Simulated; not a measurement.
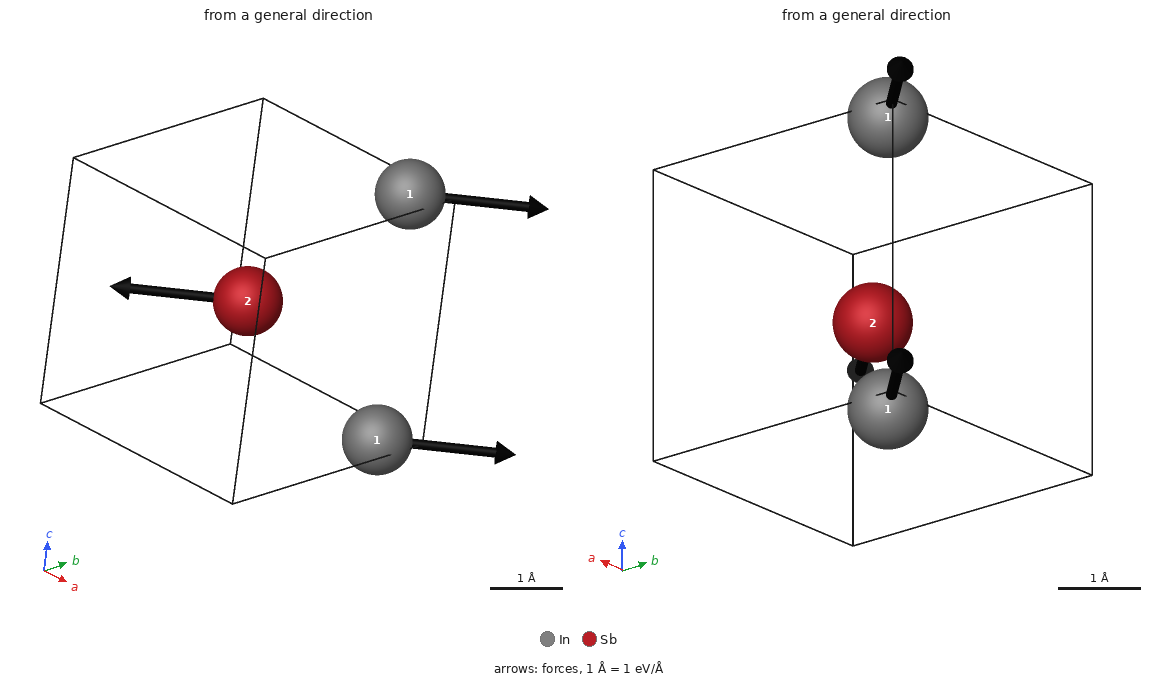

A spheres-only rendering, viewed from two general directions. The lines enclose the simulation cell; boundary atoms appear with their images. The arrows are the computed forces on the atoms.

System: InSb. Calculation details: DFT PBE+D3(BJ), scalar-relativistic, plane waves, PAW; a cutoff energy of 420 eV, k-point mesh 12×12×12, Gaussian smearing of 0.15 eV, no spin polarisation.

Question: Judging by the arrows, is the geometry relaxed?

Answer: No. The atoms still feel forces of up to about 1.5 eV/Å, far above a usual threshold of 0.01 to 0.03 eV/Å.

Question: Which atom is pushed hardest?

Answer: In1 and Sb2, about 1.5 eV/Å.

The initial geometry was a structure listed in the Materials Project. The cell was then strained or its atoms displaced on purpose. The program was used for an electronic-structure calculation on it.

Time and hardware: the PBE+D3(BJ) single point behind this (2 atoms in its input) took 36 s on one thread of Intel Xeon at 2.7 GHz, with a peak memory of 0.59 GiB. The host was shared with other jobs. The program was a development build.
